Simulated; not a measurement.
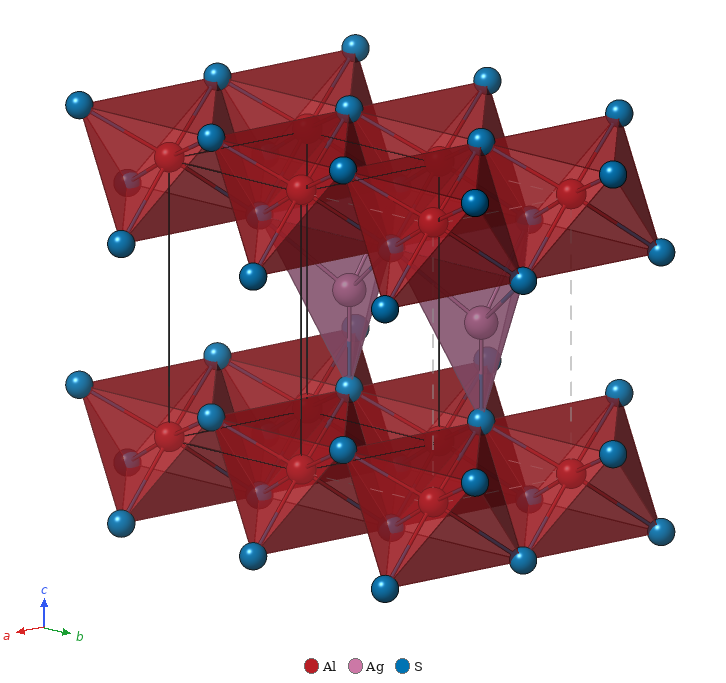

Structure drawing (polyhedral), viewed from a general direction. One conventional unit cell is drawn solid; the view covers 1×2×1 cells. A few atoms beyond the faces are included. Cell: a = 3.517 Å, b = 3.517 Å, c = 6.853 Å, α = 90.00°, β = 90.00°, γ = 120.00°.

The stoichiometry is AlAgS2. The structure has P3m1 (No. 156) symmetry and a primitive hexagonal lattice. The cell comprises 1 formula unit: 1 Al, 1 Ag, 2 S. The coordination shell of Al holds six S in an octahedral arrangement at about 2.4 to 2.5 Å. Each Ag atom is coordinated by four S at about 2.4 to 2.7 Å. S takes two kinds of site: 1b with three Al and one Ag (about 2.4 Å to Al, 2.4 Å to Ag); 1c with three Al and three Ag in a distorted octahedral arrangement (about 2.5 Å to Al, 2.7 Å to Ag). The bonds build a three-dimensional framework.

Starting structure: a structure as deposited in the Crystallography Open Database. Earlier steps of the study may have refined or changed the cell and positions. It was run through an electronic-structure code as a DFT input.

Time and hardware: the PBE0 single point behind this (4 atoms in its input) took 77 s on 2 threads (processor not recorded). Launch command: `dft run input.yaml --threads 2 --pin off --max-ram 2211MiB --backend cpu --events-out ev --progress --plain --runs-dir out`. The program was a development build.
